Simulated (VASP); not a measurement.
## Mo: 7 runs along one coordinate

System: Mo (Fm-3m, 1 atom in the cell).
Method: Kohn-Sham DFT of a periodic cell, PBE, VASP PAW PBE potentials, recommended, no spin polarisation (VASP 6.6.1).

The 7 runs differ only in the geometry, by an even scaling of the cell at fixed fractional positions. The structure derives from an entry of the Crystallography Open Database.

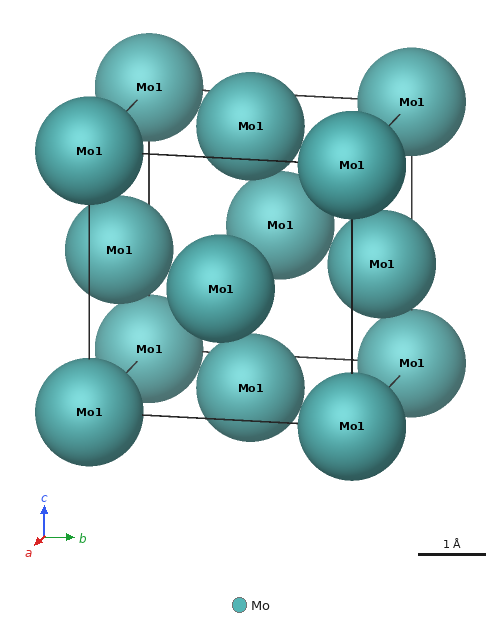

Figure 1. The structure of run 4 (spheres-only view of the cell 4 times as large as that of the calculation, set on its symmetry axes, seen slightly off an axis; atoms are numbered from 1 in the order of the input).

### INCAR of run 4
```
  ALGO = Normal
  EDIFF = 1E-7
  ENCUT = 520
  GGA = PE
  ISIF = 2
  ISMEAR = -1
  LASPH = T
  LCHARG = F
  LREAL = F
  LWAVE = F
  NBANDS = 13
  NELM = 60
  PREC = Accurate
  SIGMA = 0.05
```

### KPOINTS of run 4
```
k-points
0
Gamma
  11 11 11
```

### POSCAR of run 4
```
Mo
1.0
    0.0000000000      2.0150000000      2.0150000000
    2.0150000000      0.0000000000      2.0150000000
    2.0150000000      2.0150000000      0.0000000000
Mo
1
Direct
    0.0000000000      0.0000000000      0.0000000000
```

Command:
```bash
cat potpaw_PBE.64/Mo_sv/POTCAR > POTCAR
mpirun -np 1 vasp_std > vasp.out
```

Run 5 has the same physical settings and fractional positions; its lattice vectors (Å) are:
```
   0.000000    2.028345    2.028345
   2.028345    0.000000    2.028345
   2.028345    2.028345    0.000000
```

### Results, with one run withheld

| run | volume per atom (Å³) | free energy per atom, from the lowest run given (meV) | pressure (GPa) |
| --- | --- | --- | --- |
| 1 | 15.381 | 23.85 | 11.27 |
| 2 | 15.708 | 6.48 | 5.67 |
| 3 | 16.035 | 0.00 | 0.62 |
| 4 | 16.363 | 3.35 | −3.97 |
| 5 | 16.690 | ? | ? |
| 6 | 17.017 | 36.05 | −11.92 |
| 7 | 17.344 | 63.81 | −15.34 |

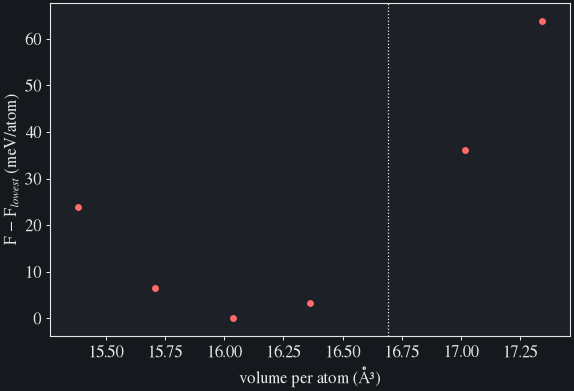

Figure 2. Free energy per atom of the runs given; the dotted line marks run 5.

What should run 5 give?

A cubic polynomial in V^(−2/3) (the Birch–Murnaghan form), fitted to the 6 runs given, misses them by at most 0.01 meV per atom. With x = V^(−2/3) − 0.15566 Å⁻², it reads F = 1.6709 − 2768.5 x + 1.0739e+06 x² − 7.0991e+05 x³ (meV per atom). At run 5 it gives 15.65 meV per atom, and the run itself gives 15.64. The slope of the fit gives a pressure −dF/dV of −8.07 GPa there, and the run prints −8.14 GPa. The two needn't agree exactly: the fit is approximate, and the printed stress carries an error of its own. The fit has its minimum at 16.083 Å³ per atom, where V d²F/dV² gives 234 GPa: the bulk modulus at this level, since symmetry fixes the shape and the positions.

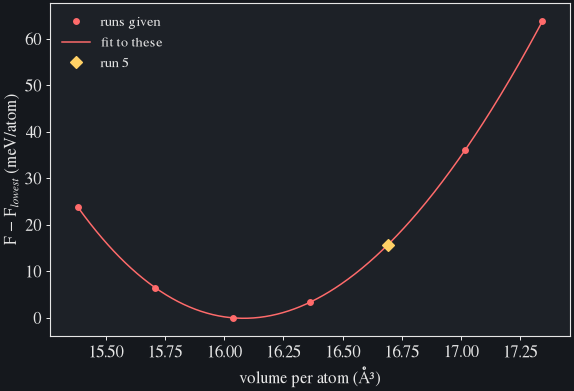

Figure 3. The fit and the withheld run.

### OSZICAR and lines of OUTCAR (run 5)
```
N       E                     dE             d eps       ncg     rms          rms(c)
DAV:   1     0.905874378892E+02    0.90587E+02   -0.81082E+03  1496   0.110E+03
DAV:   2    -0.996556308504E+01   -0.10055E+03   -0.96870E+02  1661   0.306E+02
DAV:   3    -0.111422800964E+02   -0.11767E+01   -0.11728E+01  1616   0.327E+01
DAV:   4    -0.111449895932E+02   -0.27095E-02   -0.27095E-02  1636   0.194E+00
DAV:   5    -0.111450084861E+02   -0.18893E-04   -0.18894E-04  1651   0.143E-01    0.122E+01
DAV:   6    -0.105637436812E+02    0.58126E+00   -0.77176E-01  1481   0.105E+01    0.304E+00
DAV:   7    -0.104944178443E+02    0.69326E-01   -0.12817E-01  1611   0.399E+00    0.879E-01
DAV:   8    -0.104907235772E+02    0.36943E-02   -0.41206E-03  1481   0.804E-01    0.157E-01
DAV:   9    -0.104907675743E+02   -0.43997E-04   -0.11791E-04  1717   0.132E-01    0.626E-02
DAV:  10    -0.104907798583E+02   -0.12284E-04   -0.12159E-05  1496   0.389E-02    0.663E-03
DAV:  11    -0.104907801376E+02   -0.27932E-06   -0.16580E-07  1590   0.385E-03    0.112E-03
DAV:  12    -0.104907799551E+02    0.18245E-06   -0.10547E-08   788   0.115E-03    0.111E-04
DAV:  13    -0.104907799582E+02   -0.30723E-08   -0.58880E-10   743   0.302E-04
   1 F= -.10490780E+02 E0= -.10484126E+02  d E =-.133081E-01
[... from OUTCAR:]
  free energy    TOTEN  =       -10.49077996 eV
  energy without entropy =      -10.47747182  energy(sigma->0) =      -10.48412589
 E-fermi :  11.1480     XC(G=0): -13.0077     alpha+bet :-18.7204
  free  energy   TOTEN  =       -10.4907799582 eV
  energy  without entropy=      -10.4774718234  energy(sigma->0) =      -10.48412589
```

Wall time of the runs: PBE single point, 6 s; PBE equation of state (6 runs), 12 to 15 s each. They ran on one MPI rank of Intel Xeon Platinum 8559C (Emerald Rapids). Each time covers all that its run computed. The hosts were shared, so the times are rough.
